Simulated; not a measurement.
**BaSnF6: molecular dynamics (part 5 of 5)**

Continued. System: BaSnF6 (R-3, 16 atoms in the cell). Method: DFT PBE, scalar-relativistic, plane waves, PAW, no spin polarisation; cutoff 420 eV, 2×2×2 k-mesh, Fermi–Dirac smearing of 0.0689 eV. The structure derives from a Materials Project entry. It belongs to a series of runs on one base structure; here: dynamics (nve) at 800 K, volume × 1.02.

Geometry of the input (Å; fractional positions):
```
-3.7258  -2.1511  4.9702
3.7258  -2.1511  4.9702
0.0000  4.3022  4.9702
Ba 0.0000  0.0000  0.0000
Ba 0.5000  0.5000  0.5000
Sn 0.2500  0.2500  0.2500
Sn 0.7500  0.7500  0.7500
F  0.2315  0.3379  0.9324
F  0.7315  0.8379  0.4324
F  0.9324  0.2315  0.3379
F  0.4324  0.7315  0.8379
F  0.1621  0.5676  0.2685
F  0.6621  0.0676  0.7685
F  0.5676  0.2685  0.1621
F  0.0676  0.7685  0.6621
F  0.2685  0.1621  0.5676
F  0.7685  0.6621  0.0676
F  0.3379  0.9324  0.2315
F  0.8379  0.4324  0.7315
```

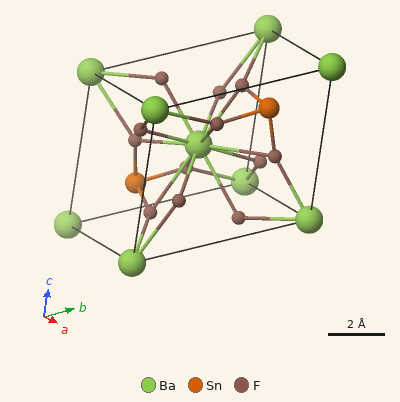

The geometry at step 53 of the log (ball-and-stick view of the cell of the calculation, seen slightly off an axis).

**Trajectory as extended XYZ, continued**
```
16
Lattice="-3.7258 -2.1511 4.9702 3.7258 -2.1511 4.9702 0.0000 4.3022 4.9702" Properties=species:S:1:pos:R:3:forces:R:3 step=46 time_fs=92.0 energy=-33662.64413 temperature=297.3 pressure_GPa=2.29
Ba    0.0623    0.0138   -0.0769   -0.2922  -0.4170   0.4599
Ba   -0.0273    0.0798    7.4227    0.2186  -0.3051   0.5777
Sn    0.0048    0.0552    3.8297   -0.7435  -0.4795  -2.0450
Sn    0.0471   -0.1034   11.1751   -2.0510   0.8485   0.7821
F     0.1381    2.8823    7.3758    0.6490   0.2654   0.6686
F     0.1885   -1.6623   10.0298    0.4371  -0.0752  -0.2393
F    -2.5173   -1.2010    7.4530   -0.3178   0.5157   0.2951
F     0.9974    1.0694    9.9223    0.3988  -0.0479  -0.3490
F     1.5697   -0.4887    4.8759   -0.2863  -0.1456   0.4088
F    -2.0658    1.7610    7.3079   -0.7197  -0.6101   0.2055
F    -1.2608   -1.1160    4.8202    0.4762   0.2231   0.5895
F     2.4273    1.1060    7.5759    1.2242   0.2371  -0.7407
F    -0.3034    1.4935    5.2519   -0.0774  -0.5339  -1.1785
F    -0.3071   -2.9156    7.4743   -0.0491   0.1438  -0.0536
F     2.1260   -1.7412    7.5946    0.4659   0.7647   0.3599
F    -1.5699    0.4378    9.9839    0.6673  -0.3840   0.2592
16
Lattice="-3.7258 -2.1511 4.9702 3.7258 -2.1511 4.9702 0.0000 4.3022 4.9702" Properties=species:S:1:pos:R:3:forces:R:3 step=48 time_fs=96.0 energy=-33662.68434 temperature=317.9 pressure_GPa=2.48
Ba    0.0630    0.0130   -0.0783   -0.3056  -0.4120   0.4726
Ba   -0.0278    0.0811    7.4244    0.2416  -0.3503   0.6409
Sn    0.0109    0.0564    3.8309   -0.9569  -0.5728  -2.2075
Sn    0.0480   -0.1020   11.1811   -1.8047   0.7236   0.2498
F     0.1418    2.8542    7.4067    0.6365   0.3886   0.6080
F     0.1757   -1.6754   10.0385    0.4758   0.0541  -0.1858
F    -2.5294   -1.1898    7.4473   -0.3057   0.4548   0.3185
F     0.9969    1.0670    9.8961    0.3717  -0.2093  -0.1546
F     1.5697   -0.4897    4.8773   -0.2560  -0.1451   0.4030
F    -2.0810    1.7600    7.3240   -0.5954  -0.6102   0.2433
F    -1.2709   -1.1010    4.8110    0.4370   0.1825   0.6104
F     2.4244    1.1211    7.5374    1.1353   0.1086  -0.5368
F    -0.3166    1.4703    5.2661   -0.0337  -0.3521  -1.2075
F    -0.3177   -2.9181    7.4546   -0.0523   0.3832   0.1582
F     2.1279   -1.7397    7.5641    0.6328   0.7013   0.4814
F    -1.5432    0.4466    9.9954    0.3795  -0.3447   0.1062
16
Lattice="-3.7258 -2.1511 4.9702 3.7258 -2.1511 4.9702 0.0000 4.3022 4.9702" Properties=species:S:1:pos:R:3:forces:R:3 step=49 time_fs=98.0 energy=-33662.71450 temperature=333.3 pressure_GPa=2.65
Ba    0.0632    0.0124   -0.0789   -0.3093  -0.3996   0.4756
Ba   -0.0279    0.0816    7.4255    0.2527  -0.3738   0.6639
Sn    0.0136    0.0567    3.8305   -1.0235  -0.6218  -2.2455
Sn    0.0475   -0.1010   11.1842   -1.6312   0.6516  -0.0389
F     0.1455    2.8413    7.4240    0.6181   0.4238   0.5531
F     0.1707   -1.6819   10.0422    0.4926   0.1226  -0.1580
F    -2.5364   -1.1828    7.4455   -0.2878   0.4260   0.3218
F     0.9977    1.0652    9.8824    0.3601  -0.2871  -0.0533
F     1.5688   -0.4907    4.8792   -0.2442  -0.1414   0.3935
F    -2.0905    1.7576    7.3327   -0.5129  -0.6020   0.2669
F    -1.2746   -1.0930    4.8082    0.4065   0.1518   0.6167
F     2.4264    1.1290    7.5164    1.0482   0.0245  -0.4078
F    -0.3233    1.4576    5.2695   -0.0162  -0.2365  -1.1857
F    -0.3232   -2.9184    7.4451   -0.0514   0.5100   0.2647
F     2.1307   -1.7368    7.5503    0.6860   0.6630   0.5214
F    -1.5286    0.4499   10.0016    0.2128  -0.3109   0.0117
16
Lattice="-3.7258 -2.1511 4.9702 3.7258 -2.1511 4.9702 0.0000 4.3022 4.9702" Properties=species:S:1:pos:R:3:forces:R:3 step=50 time_fs=100.0 energy=-33662.74765 temperature=350.3 pressure_GPa=2.87
Ba    0.0633    0.0117   -0.0793   -0.3113  -0.3808   0.4765
Ba   -0.0280    0.0820    7.4268    0.2626  -0.3970   0.6792
Sn    0.0159    0.0568    3.8293   -1.0650  -0.6701  -2.2553
Sn    0.0465   -0.0997   11.1874   -1.4213   0.5843  -0.3292
F     0.1506    2.8292    7.4425    0.5931   0.4407   0.4830
F     0.1668   -1.6881   10.0456    0.5074   0.1889  -0.1328
F    -2.5440   -1.1749    7.4443   -0.2618   0.3988   0.3193
F     0.9994    1.0629    9.8686    0.3513  -0.3586   0.0465
F     1.5675   -0.4919    4.8819   -0.2355  -0.1353   0.3796
F    -2.1010    1.7539    7.3420   -0.4218  -0.5878   0.2914
F    -1.2775   -1.0846    4.8066    0.3698   0.1144   0.6202
F     2.4306    1.1370    7.4945    0.9281  -0.0750  -0.2572
F    -0.3301    1.4444    5.2706   -0.0019  -0.1074  -1.1398
F    -0.3287   -2.9176    7.4361   -0.0472   0.6324   0.3649
F     2.1349   -1.7326    7.5375    0.7201   0.6205   0.5486
F    -1.5135    0.4526   10.0078    0.0334  -0.2678  -0.0947
16
Lattice="-3.7258 -2.1511 4.9702 3.7258 -2.1511 4.9702 0.0000 4.3022 4.9702" Properties=species:S:1:pos:R:3:forces:R:3 step=52 time_fs=104.0 energy=-33662.81130 temperature=383.0 pressure_GPa=3.41
Ba    0.0633    0.0100   -0.0797   -0.3098  -0.3261   0.4719
Ba   -0.0280    0.0825    7.4300    0.2757  -0.4411   0.6820
Sn    0.0194    0.0563    3.8248   -1.0795  -0.7565  -2.1897
Sn    0.0432   -0.0966   11.1933   -0.8831   0.5034  -0.8813
F     0.1642    2.8078    7.4821    0.5293   0.4190   0.3011
F     0.1619   -1.6992   10.0516    0.5292   0.3047  -0.0960
F    -2.5607   -1.1568    7.4439   -0.1870   0.3493   0.2968
F     1.0047    1.0559    9.8414    0.3433  -0.4745   0.2332
F     1.5634   -0.4952    4.8896   -0.2279  -0.1158   0.3397
F    -2.1244    1.7431    7.3624   -0.2325  -0.5400   0.3353
F    -1.2810   -1.0672    4.8074    0.2836   0.0230   0.6172
F     2.4444    1.1523    7.4497    0.5809  -0.3231   0.1157
F    -0.3436    1.4175    5.2658    0.0175   0.1807  -0.9800
F    -0.3402   -2.9119    7.4205   -0.0240   0.8300   0.5232
F     2.1477   -1.7204    7.5154    0.7343   0.5245   0.5680
F    -1.4835    0.4564   10.0194   -0.3499  -0.1574  -0.3369
16
Lattice="-3.7258 -2.1511 4.9702 3.7258 -2.1511 4.9702 0.0000 4.3022 4.9702" Properties=species:S:1:pos:R:3:forces:R:3 step=53 time_fs=106.0 energy=-33662.83694 temperature=396.2 pressure_GPa=3.72
Ba    0.0632    0.0090   -0.0797   -0.3069  -0.2914   0.4668
Ba   -0.0278    0.0826    7.4319    0.2775  -0.4613   0.6680
Sn    0.0207    0.0558    3.8215   -1.0568  -0.7905  -2.1141
Sn    0.0411   -0.0947   11.1959   -0.5584   0.5083  -1.1282
F     0.1727    2.7984    7.5030    0.4935   0.3810   0.1922
F     0.1611   -1.7039   10.0543    0.5351   0.3513  -0.0859
F    -2.5696   -1.1466    7.4445   -0.1393   0.3266   0.2773
F     1.0084    1.0510    9.8285    0.3430  -0.5167   0.3179
F     1.5607   -0.4972    4.8946   -0.2284  -0.1028   0.3145
F    -2.1370    1.7361    7.3735   -0.1439  -0.5054   0.3500
F    -1.2819   -1.0584    4.8096    0.2374  -0.0285   0.6095
F     2.4532    1.1591    7.4274    0.3548  -0.4703   0.3371
F    -0.3503    1.4045    5.2603    0.0233   0.3335  -0.8706
F    -0.3460   -2.9066    7.4143   -0.0031   0.8882   0.5704
F     2.1563   -1.7127    7.5061    0.7154   0.4717   0.5610
F    -1.4694    0.4578   10.0243   -0.5432  -0.0936  -0.4660
16
Lattice="-3.7258 -2.1511 4.9702 3.7258 -2.1511 4.9702 0.0000 4.3022 4.9702" Properties=species:S:1:pos:R:3:forces:R:3 step=54 time_fs=108.0 energy=-33662.85658 temperature=406.3 pressure_GPa=4.04
Ba    0.0630    0.0080   -0.0796   -0.3027  -0.2534   0.4599
Ba   -0.0276    0.0825    7.4340    0.2754  -0.4801   0.6432
Sn    0.0216    0.0549    3.8175   -1.0176  -0.8150  -2.0087
Sn    0.0388   -0.0928   11.1981   -0.2061   0.5512  -1.3479
F     0.1822    2.7897    7.5243    0.4568   0.3262   0.0739
F     0.1614   -1.7079   10.0569    0.5369   0.3898  -0.0814
F    -2.5789   -1.1358    7.4458   -0.0855   0.3047   0.2532
F     1.0129    1.0451    9.8162    0.3437  -0.5479   0.3964
F     1.5574   -0.4994    4.9001   -0.2311  -0.0881   0.2865
F    -2.1498    1.7280    7.3854   -0.0654  -0.4631   0.3568
F    -1.2823   -1.0497    4.8131    0.1917  -0.0819   0.5968
F     2.4627    1.1649    7.4058    0.1004  -0.6282   0.5760
F    -0.3570    1.3922    5.2530    0.0272   0.4873  -0.7462
F    -0.3518   -2.8995    7.4092    0.0246   0.9101   0.5911
F     2.1664   -1.7040    7.4979    0.6796   0.4161   0.5433
F    -1.4564    0.4590   10.0282   -0.7279  -0.0277  -0.5930
16
Lattice="-3.7258 -2.1511 4.9702 3.7258 -2.1511 4.9702 0.0000 4.3022 4.9702" Properties=species:S:1:pos:R:3:forces:R:3 step=55 time_fs=110.0 energy=-33662.87044 temperature=413.5 pressure_GPa=4.36
Ba    0.0627    0.0068   -0.0793   -0.2972  -0.2134   0.4514
Ba   -0.0273    0.0823    7.4363    0.2689  -0.4972   0.6076
Sn    0.0222    0.0538    3.8128   -0.9643  -0.8273  -1.8723
Sn    0.0364   -0.0906   11.1998    0.1582   0.6313  -1.5345
F     0.1926    2.7817    7.5457    0.4204   0.2560  -0.0517
F     0.1628   -1.7111   10.0592    0.5341   0.4209  -0.0818
F    -2.5883   -1.1243    7.4476   -0.0269   0.2830   0.2255
F     1.0180    1.0381    9.8047    0.3439  -0.5684   0.4689
F     1.5538   -0.5018    4.9063   -0.2352  -0.0717   0.2563
F    -2.1627    1.7189    7.3981   -0.0006  -0.4128   0.3536
F    -1.2823   -1.0411    4.8178    0.1488  -0.1352   0.5781
F     2.4725    1.1695    7.3854   -0.1709  -0.7892   0.8225
F    -0.3636    1.3809    5.2443    0.0301   0.6378  -0.6115
F    -0.3575   -2.8906    7.4053    0.0587   0.8914   0.5835
F     2.1779   -1.6945    7.4908    0.6269   0.3581   0.5146
F    -1.4448    0.4602   10.0310   -0.8949   0.0365  -0.7102
16
Lattice="-3.7258 -2.1511 4.9702 3.7258 -2.1511 4.9702 0.0000 4.3022 4.9702" Properties=species:S:1:pos:R:3:forces:R:3 step=57 time_fs=114.0 energy=-33662.88933 temperature=423.4 pressure_GPa=4.88
Ba    0.0618    0.0044   -0.0784   -0.2834  -0.1326   0.4301
Ba   -0.0265    0.0814    7.4413    0.2429  -0.5254   0.5071
Sn    0.0224    0.0508    3.8017   -0.8263  -0.8072  -1.5036
Sn    0.0319   -0.0857   11.2018    0.8261   0.8687  -1.7813
F     0.2159    2.7672    7.5879    0.3512   0.0800  -0.3132
F     0.1687   -1.7149   10.0635    0.5130   0.4643  -0.0927
F    -2.6071   -1.0997    7.4524    0.1004   0.2359   0.1638
F     1.0303    1.0205    9.7847    0.3376  -0.5779   0.5972
F     1.5450   -0.5070    4.9200   -0.2449  -0.0361   0.1912
F    -2.1885    1.6984    7.4254    0.0792  -0.2872   0.3114
F    -1.2815   -1.0248    4.8306    0.0794  -0.2336   0.5200
F     2.4904    1.1735    7.3500   -0.6880  -1.0703   1.2740
F    -0.3766    1.3623    5.2233    0.0367   0.9095  -0.3347
F    -0.3686   -2.8674    7.4010    0.1418   0.7328   0.4873
F     2.2045   -1.6733    7.4796    0.4706   0.2367   0.4240
F    -1.4275    0.4628   10.0319   -1.1364   0.1424  -0.8806
16
Lattice="-3.7258 -2.1511 4.9702 3.7258 -2.1511 4.9702 0.0000 4.3022 4.9702" Properties=species:S:1:pos:R:3:forces:R:3 step=58 time_fs=116.0 energy=-33662.90152 temperature=429.8 pressure_GPa=5.05
Ba    0.0613    0.0031   -0.0778   -0.2757  -0.0945   0.4176
Ba   -0.0259    0.0808    7.4440    0.2240  -0.5361   0.4440
Sn    0.0221    0.0489    3.7954   -0.7459  -0.7718  -1.2709
Sn    0.0300   -0.0828   11.2019    1.0708   0.9928  -1.8251
F     0.2286    2.7602    7.6082    0.3188  -0.0180  -0.4419
F     0.1733   -1.7154   10.0653    0.4940   0.4789  -0.1009
F    -2.6163   -1.0867    7.4554    0.1660   0.2081   0.1330
F     1.0375    1.0100    9.7765    0.3291  -0.5673   0.6533
F     1.5398   -0.5097    4.9275   -0.2493  -0.0175   0.1571
F    -2.2012    1.6873    7.4401    0.0928  -0.2123   0.2709
F    -1.2808   -1.0174    4.8387    0.0565  -0.2747   0.4792
F     2.4975    1.1724    7.3360   -0.8857  -1.1580   1.4385
F    -0.3830    1.3557    5.2117    0.0429   1.0200  -0.2054
F    -0.3738   -2.8535    7.4004    0.1876   0.6008   0.4059
F     2.2194   -1.6620    7.4754    0.3674   0.1741   0.3619
F    -1.4222    0.4645   10.0298   -1.1934   0.1756  -0.9174
```

**Results in brief**

- outcome: finished
- mean temperature over the second half: 410 K
- trajectory: 58 steps, 116 fs
- ensemble: nve
- temperature in the input: 800.0 K
- time step: 2.0 fs
- space group of the start (tolerance 0.01 Å): R-3 (148)
- electrons treated: 132
- potential energy (free energy of the electrons) (last step): −33662.9015 eV
- Fermi energy (last step): 6.173 eV
- pressure (without the kinetic term) (last step): 4.65 GPa
- largest force (length of the vector) (last step): 2.337 eV/Å
- hardware: 4 threads of an Arm (aarch64) CPU, shared host
- wall time: 2.7 min (CPU time 10 min)
- peak memory: 0.72 GiB

The k-point mesh is coarse (a preliminary or cheap run), so energies and forces are approximate. Warnings of the run: the SCF threshold is looser than advised for the printed stress. So short a trajectory is not equilibrated.
